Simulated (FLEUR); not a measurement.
## A series of single points on SnAs

System: SnAs (2 atoms in the cell).
Method: Kohn-Sham DFT of a periodic cell, PBE, all-electron, no spin polarisation (FLEUR MaX-R8.1 (later development tree)).

The 7 runs differ only in the geometry, by an even scaling of the cell at fixed fractional positions. The structure derives from an entry of the Crystallography Open Database.

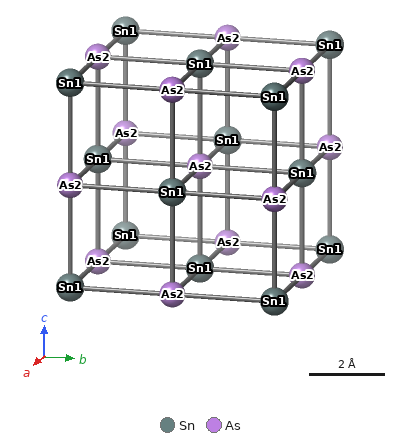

Figure 1. The structure of run 4 (ball-and-stick view of the cell 4 times as large as that of the calculation, set on its symmetry axes, seen slightly off an axis; atoms are numbered from 1 in the order of the input).

**Input of run 4**
```
<?xml version="1.0" encoding="UTF-8" standalone="no"?>
<fleurInput fleurInputVersion="0.39">
   <comment>
      SnAs                                                                                                
   </comment>
   <calculationSetup>
      <cutoffs Kmax="4.19" Gmax="13.0" GmaxXC="13.0" numbands="0"/>
      <scfLoop itmax="60" minDistance="0.00001" maxIterBroyd="15" imix="Anderson" alpha="0.05" precondParam="0.0" spinf="2.0" sdNocoIR="T"/>
      <coreElectrons ctail="T" frcor="F" kcrel="0" coretail_lmax="0"/>
      <xcFunctional name="pbe" relativisticCorrections="F"/>
      <magnetism jspins="1"/>
      <soc l_soc="F" theta="0.0" phi="0.0" spav="F"/>
      <expertModes spex="0" secvar="F"/>
      <geometryOptimization l_f="T" forcealpha="1.0" forcemix="BFGS" epsdisp="0.0005" epsforce="0.0002"/>
      <ldaU l_linMix="F" mixParam="0.05" spinf="1.0"/>
   </calculationSetup>
   <cell>
      <bzIntegration valenceElectrons="43.0" mode="hist" fermiSmearingEnergy="0.00183747">
         <kPointListSelection listName="default-1"/>
         <!-- k-points included here -->
         <xi:include xmlns:xi="http://www.w3.org/2001/XInclude" href="kpts.xml"> </xi:include>
      </bzIntegration>
      <!-- symmetry operations included here -->
      <xi:include xmlns:xi="http://www.w3.org/2001/XInclude" href="sym.xml"> </xi:include>
      <bulkLattice scale="1.0">
         <bravaisMatrix>
            <row-1>    0.0000000000000000     5.3677670569262999     5.3677670569262999</row-1>
            <row-2>    5.3677670569262999     0.0000000000000000     5.3677670569262999</row-2>
            <row-3>    5.3677670569262999     5.3677670569262999     0.0000000000000000</row-3>
         </bravaisMatrix>
      </bulkLattice>
   </cell>
   <atomSpecies>
      <species name="Tin (Sn)" element="Sn" atomicNumber="50">
         <mtSphere radius="2.48" gridPoints="847" logIncrement="0.015"/>
         <atomicCutoffs lmax="10" lnonsphr="8"/>
         <electronConfig flipSpins="F">
            <coreConfig>(1s1/2) (2s1/2) (2p1/2) (2p3/2) (3s1/2) (3p1/2) (3p3/2) (3d3/2) (3d5/2)</coreConfig>
            <valenceConfig>(4s1/2) (4p1/2) (4p3/2) (5s1/2) (4d3/2) (4d5/2) (5p1/2) (5p3/2)</valenceConfig>
            <stateOccupation state="(5p1/2)" spinUp="0.333333" spinDown="0.333333"/>
            <stateOccupation state="(5p3/2)" spinUp="0.666667" spinDown="0.666667"/>
         </electronConfig>
         <energyParameters s="5" p="5" d="4" f="4"/>
         <lo type="SCLO" l="0" n="4" eDeriv="0"/>
         <lo type="SCLO" l="1" n="4" eDeriv="0"/>
         <lo type="SCLO" l="1" n="4" eDeriv="1"/>
         <lo type="SCLO" l="2" n="4" eDeriv="2"/>
         <lo type="SCLO" l="3" n="4" eDeriv="2"/>
      </species>
      <species name="Arsenic (As)" element="As" atomicNumber="33">
         <mtSphere radius="2.34" gridPoints="797" logIncrement="0.016"/>
         <atomicCutoffs lmax="10" lnonsphr="8"/>
         <electronConfig flipSpins="F">
            <coreConfig>(1s1/2) (2s1/2) (2p1/2) (2p3/2) (3s1/2)</coreConfig>
            <valenceConfig>(3p1/2) (3p3/2) (4s1/2) (3d3/2) (3d5/2) (4p1/2) (4p3/2)</valenceConfig>
            <stateOccupation state="(4p1/2)" spinUp="0.500000" spinDown="0.500000"/>
            <stateOccupation state="(4p3/2)" spinUp="1.000000" spinDown="1.000000"/>
         </electronConfig>
         <energyParameters s="4" p="4" d="3" f="4"/>
         <lo type="SCLO" l="1" n="3" eDeriv="0"/>
         <lo type="SCLO" l="1" n="3" eDeriv="1"/>
         <lo type="HELO" l="2" n="4" eDeriv="0"/>
         <lo type="HELO" l="2" n="4" eDeriv="1"/>
         <lo type="SCLO" l="0" n="4" eDeriv="2"/>
         <lo type="SCLO" l="3" n="4" eDeriv="2"/>
      </species>
   </atomSpecies>
   <atomGroups>
      <atomGroup species="Tin (Sn)">
         <relPos label="                   1">.0000000000 .0000000000 .0000000000</relPos>
         <force calculate="T" relaxXYZ="TTT"/>
      </atomGroup>
      <atomGroup species="Arsenic (As)">
         <relPos label="                   2">1.000/2.000 1.000/2.000 1.000/2.000</relPos>
         <force calculate="T" relaxXYZ="TTT"/>
      </atomGroup>
   </atomGroups>
   <output dos="F" band="F" slice="F">
      <checks vchk="F" cdinf="F"/>
      <bandDOS minEnergy="-.5*Htr" maxEnergy="0.5*Htr" sigma="0.015" storeEVData="T"/>
      <vacuumDOS vacdos="F" integ="F" star="F" nstars="0" locx1="0.0" locy1="0.0" locx2="0.0" locy2="0.0" nstm="0" tworkf="0.0"/>
      <unfoldingBand unfoldBand="F" supercellX="1" supercellY="1" supercellZ="1"/>
      <plotting iplot="0" polar="F">
         <plot TwoD="T" vec1="  1.0  0.0  0.0" vec2="  0.0  1.0  0.0" vec3="  0.0  0.0  1.0" zero="  0.0  0.0  0.0" file="plot"/>
      </plotting>
      <chargeDensitySlicing numkpt="0" minEigenval="0.0" maxEigenval="0.0" nnne="0" pallst="F"/>
      <specialOutput eonly="F"/>
      <moessbauerParams electricFieldGradient="T" isomerShift="T" coreHyperfine="T" valenceHyperfine="T"/>
      <magneticCircularDichroism mcd="F" energyLo="-10.0" energyUp="0.0"/>
   </output>
  <!-- We include the file relax.xml here to enable relaxations (see documentation) -->
  <xi:include xmlns:xi="http://www.w3.org/2001/XInclude" href="relax.xml"> <xi:fallback/> </xi:include>
</fleurInput>
```

Command:
```bash
inpgen -f crystal.txt -profile fastHighL; fleur_MPI
```

Lattice vectors (Å) and fractional positions of run 4:
```
   0.000000    2.840500    2.840500
   2.840500    0.000000    2.840500
   2.840500    2.840500    0.000000
Sn  0.000000  0.000000  0.000000
As  0.500000  0.500000  0.500000
```

Run 6 has the same physical settings and fractional positions; its lattice vectors (Å) are:
```
   0.000000    2.877879    2.877879
   2.877879    0.000000    2.877879
   2.877879    2.877879    0.000000
```

**Results, with one run withheld**

| run | volume per atom (Å³) | free energy per atom, from the lowest run given (meV) |
| --- | --- | --- |
| 1 | 21.543 | 88.06 |
| 2 | 22.002 | 60.43 |
| 3 | 22.460 | 38.73 |
| 4 | 22.918 | 22.35 |
| 5 | 23.377 | 10.69 |
| 6 | 23.835 | ? |
| 7 | 24.294 | 0.00 |

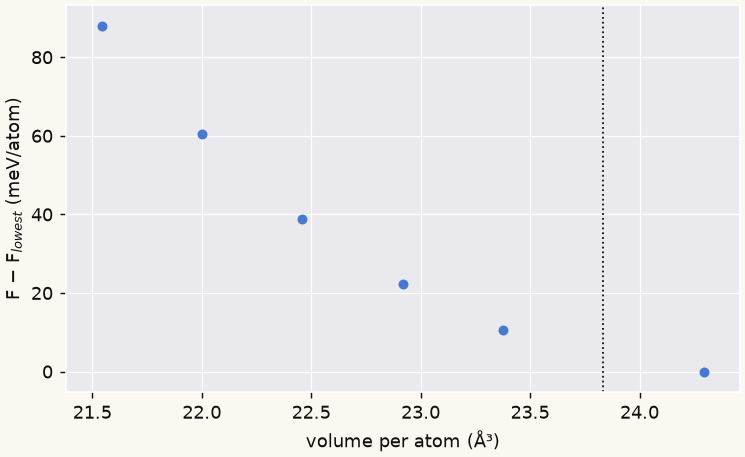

Figure 2. Free energy per atom of the runs given; the dotted line marks run 6.

Estimate the energy of run 6 from the others.

A cubic polynomial in V^(−2/3) (the Birch–Murnaghan form), fitted to the 6 runs given, misses them by at most 0.01 meV per atom. With x = V^(−2/3) − 0.12460 Å⁻², it reads F = 28.239 + 9478 x + 7.9263e+05 x² + 1.1954e+06 x³ (meV per atom). At run 6 it gives 3.40 meV per atom, and the run itself gives 3.43. The fit has no minimum inside this range.

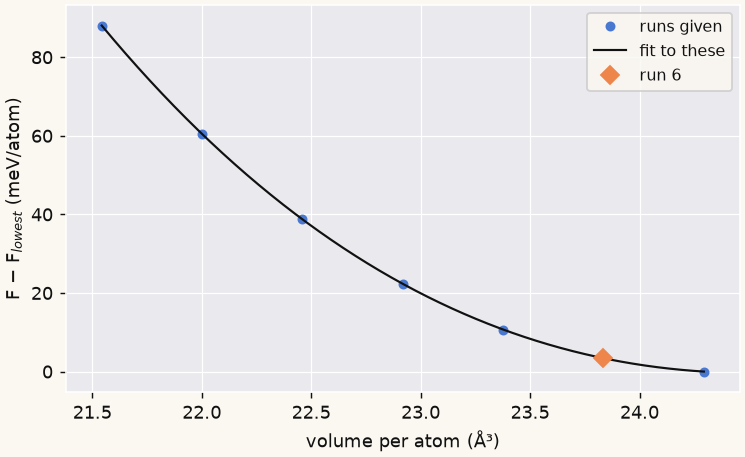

Figure 3. The fit and the withheld run.

**Output (run 6)**
```
Welcome to FLEUR        (www.flapw.de)
      MaX-Release 8.1          (www.max-centre.eu)

 ========== k-point set info ==========
 Selected k-point list: default-1
 k-point list type: mesh
 8 x 8 x 8
 Number of k points: 29

 ------------Calculation Setup---------------------------
 Number of MPI-tasks      :            1
 Number of PE/node        :            1
 Number of OMP-threads    :            1
 Most efficient MPI parallelization for:
           1          29
 Additional eigenvalue parallelization possible
 Number of basis functions:          499
 Approximate size of matrices (H+S) per k-point:         0.004 GB
 --------------------------------------------------------

 Iteration:     1   Distance:       5.09807058 me/bohr^3

 Iteration:     2   Distance:       4.71855449 me/bohr^3

 Iteration:     3   Distance:       2.31798682 me/bohr^3

 Iteration:     4   Distance:       0.84132616 me/bohr^3

 Iteration:     5   Distance:       0.69867260 me/bohr^3

 Iteration:     6   Distance:       0.10369596 me/bohr^3

 Iteration:     7   Distance:       0.07265575 me/bohr^3

 Iteration:     8   Distance:       0.04211720 me/bohr^3

 Iteration:     9   Distance:       0.00389895 me/bohr^3

 Iteration:    10   Distance:       0.00343231 me/bohr^3

 Iteration:    11   Distance:       0.00040603 me/bohr^3

 Iteration:    12   Distance:       0.00031713 me/bohr^3

 Iteration:    13   Distance:       0.00003686 me/bohr^3

 Iteration:    14   Distance:       0.00000554 me/bohr^3

 ********************************************************************
 Run finished successfully
 Stop message:
   all done
 ********************************************************************
```

Wall times with 2 atoms in the input: PBE equation of state (6 runs), 53 to 64 s each; PBE single point, 1.7 min. They ran on one thread of Arm Neoverse N1. Each time covers all that its run computed. The hosts were shared, so the times are rough.
